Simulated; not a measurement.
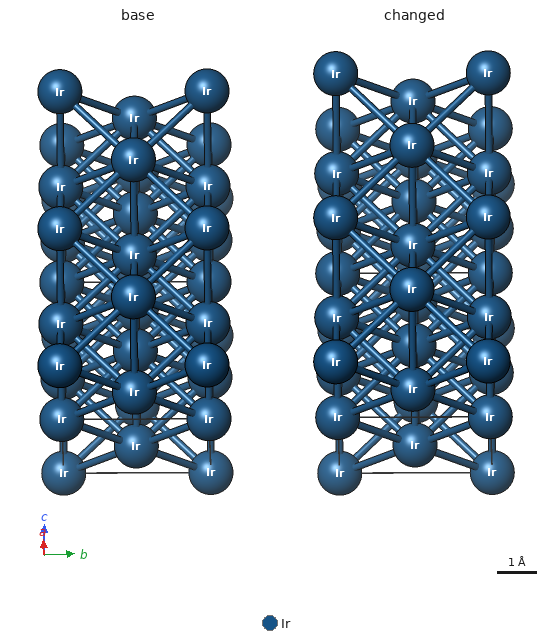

Left: a symmetric starting cell of Ir. Right: the same structure after one change, at the same scale. A ball-and-stick model of the conventional cell (4 times the calculation's cell), repeated 2 × 1 × 2 with one cell outlined, seen from a free direction. Lengths and directions refer to the drawn axes.

Method: DFT PBEsol, scalar-relativistic, plane waves, PAW. Set-up: plane-wave cutoff 420 eV; k-point mesh 16 × 16 × 16; occupations gaussian; smearing width 0.1 eV; no spin polarisation.

Which change leads from the left to the right?

Answer. The cell is strained by +5.1 % along c and +3.6 % across it (volume +12.9 %), the atoms keeping their fractional coordinates. No relaxation follows. The starting cell wasn't computed here and needn't be at equilibrium, so the pressure needn't be due to the change alone.

What does the change do?

Answer. The pressure is −35.6 GPa (not all of it need come from the change, since the unchanged cell can be under pressure at this level too). The principal stresses (compression positive) are −38.1 GPa along c and −34.3 GPa across it. All forces vanish by symmetry. Near-neighbour distances before and after: Ir–Ir 2.715 → 2.814 to 2.834 Å. The space group (tolerance 0.01 Å) goes from Fm-3m (No. 225) to I4/mmm (No. 139).

Cost: the PBEsol single point behind this needed 9 s of wall time on one thread (processor not recorded). Command: `dft run input.yaml --threads 1 --pin off --max-ram 1331MiB --backend cpu --events-out ev --progress --plain --runs-dir out`. The program was a development build.
